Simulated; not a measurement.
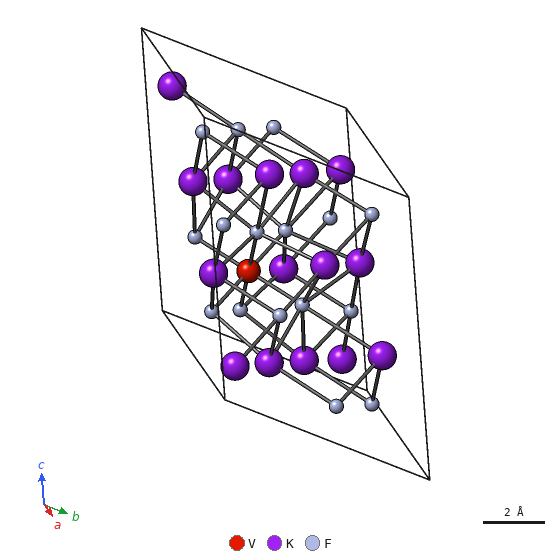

The figure gives a ball-and-stick picture of the atoms, viewed slightly off an axis. One supercell is framed, with atoms on its boundary repeated. The host is KF, in a cell of 32 sites, and the cell carries a charge of +1.

> What imperfection does the supercell contain?

Vanadium on a potassium site (a substitutional impurity). It is bonded to six F in an octahedral arrangement at about 2.2 Å.

Level of theory: DFT PBE, scalar-relativistic, plane waves, PAW. Settings were a cutoff energy of 420 eV, a 2×2×2 grid in reciprocal space, Gaussian smearing of 0.01 eV, collinear spins.

> Is a magnetic moment found?

Yes, 3.0 μB in the cell.

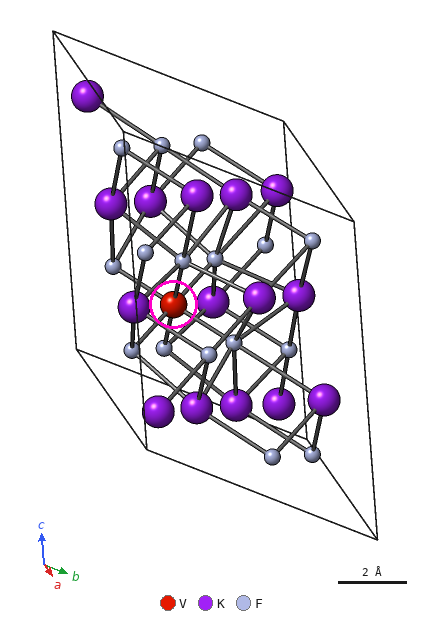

The same cell with a ring at the defect's site.

The atoms were relaxed in the host's cell with DFT PBE, scalar-relativistic, plane waves, PAW.

The PBE relaxation behind this (32 atoms in its input) needed 8.8 s of wall time on 4 threads of AMD EPYC 9R45 (Zen 5), with a peak memory of 2.1 GiB. The machine was shared, so the time is rough. The program was a development build.
